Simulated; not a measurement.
# Hf$_{3}$N$_{2}$: what the fields show

The calculation's input:

```
crystal:
  lattice:
    - [1.5881922301, 0.9169432116, 7.6930189524]
    - [-1.5881922301, 0.9169432116, 7.6930189524]
    - [0.0, -1.8338864231, 7.6930189524]
  atoms:
    - { symbol: Hf, position: [0.7796411018, 0.7796411018, 0.7796411018] }
    - { symbol: Hf, position: [0.2203588982, 0.2203588982, 0.2203588982] }
    - { symbol: Hf, position: [0.0, 0.0, 0.0] }
    - { symbol: "N", position: [0.6120889279, 0.6120889279, 0.6120889279] }
    - { symbol: "N", position: [0.3879110721, 0.3879110721, 0.3879110721] }
basis:
  ecutwfc: 500
kpoints:
  mp_grid: { grid: [12, 12, 12] }
hamiltonian:
  xc: r2scan
scf:
  occupations: { method: gaussian, width: 0.1 }
output:
  forces: true
  stress: true
  eigenvalues: true
  write_density: true
  write_potential: true
  elf: true
  volumetric_format: npy
relax:
  adjacent_minimum: "off"
  f_tol: 0.01
  max_steps: 30
  cell: { stress_tol: 0.1, fix: [volume] }
```

Command:

```sh
dft run input.yaml --threads 1 --pin off --max-ram 2560MiB --backend cpu --events-out ev --progress --plain --runs-dir out
```

Below, planes, directions and counts refer to the conventional cell (a = 3.18 Å, b = 3.18 Å, c = 23.08 Å, α = 90.00°, β = 90.00°, γ = 120.00°).

The fields are those of the run's last geometry, not of the input's.

Space group R-3m; a structure from a database of computed crystals, not necessarily the ambient phase; changed on purpose from its base cell (volume × 0.97, shape and atoms relaxed); computed pressure about 7 GPa in this cell.

Method: DFT r2SCAN, scalar-relativistic, plane waves, PAW.

Core electrons are frozen (PAW), and the valence fields are smoothed inside the atomic spheres.

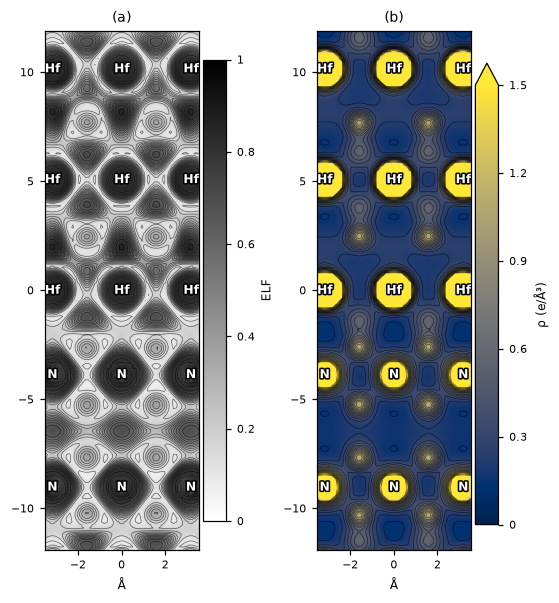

Figure 1. (a) electron localisation function; (b) valence charge density (pseudo) on the (010) plane of the conventional cell.

Question: Interpret the plot.

Answer:
- Atoms in the plane: Hf and N.
- Atoms just off the plane (Hf, 0.9 Å away and N, 0.9 Å away) can leave unmarked features too.
- Hf–Hf (3.18 Å): the density is about 0.19 e/Å³ at the midpoint; the ELF is about 0.20 at the midpoint; no localised pair shows between them.
- Between the atoms the lowest density in this plane is 0.13 e/Å³.
- The ELF has a maximum of about 0.85 in the space between the atoms, 1.9 Å from four Hf atoms, on no atom or two-centre bond.
- The features right at Hf lie inside the PAW spheres, where the map follows smoothed inner orbitals and isn't to be read closely.

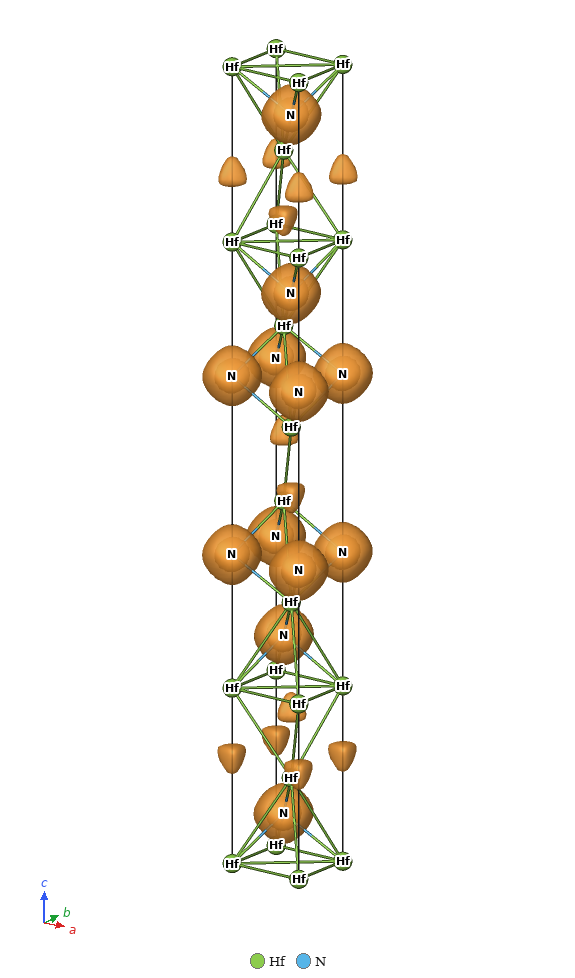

Figure 2. Isosurface of the electron localisation function at 0.75 (orange), seen slightly off an axis. Core shells and regions of very low density are left out. Sticks mark near contacts.

Question: Where are the electrons localised?

Answer: The ELF exceeds this value in six regions wrapped around N (the valence shell of each) and six pockets between the atoms, centred on no nucleus (multi-centre or interstitial), counted in one cell of 15 atoms. Any copies at cell faces, edges or corners count once.


Hf–N (2.23 Å): the ELF peaks at about 0.80 in the valence shell of N, 0.6 Å from its nucleus, and drops to about 0.15 between the two atoms (no shared electron pair shows on this line). Hf–Hf (3.07 Å): the ELF is about 0.30 at the midpoint: no shared electron pair shows on this line.

Question: Does the calculation give a band gap?

Answer: It has no gap at the Fermi level at this level of theory.

Timing: the r2SCAN fixed-volume relaxation behind this (5 atoms in its input) took 3.7 min on one thread of AMD EPYC 9R45 (Zen 5), with a peak memory of 0.99 GiB. The host was shared, so the time is rough. The program was a development build.
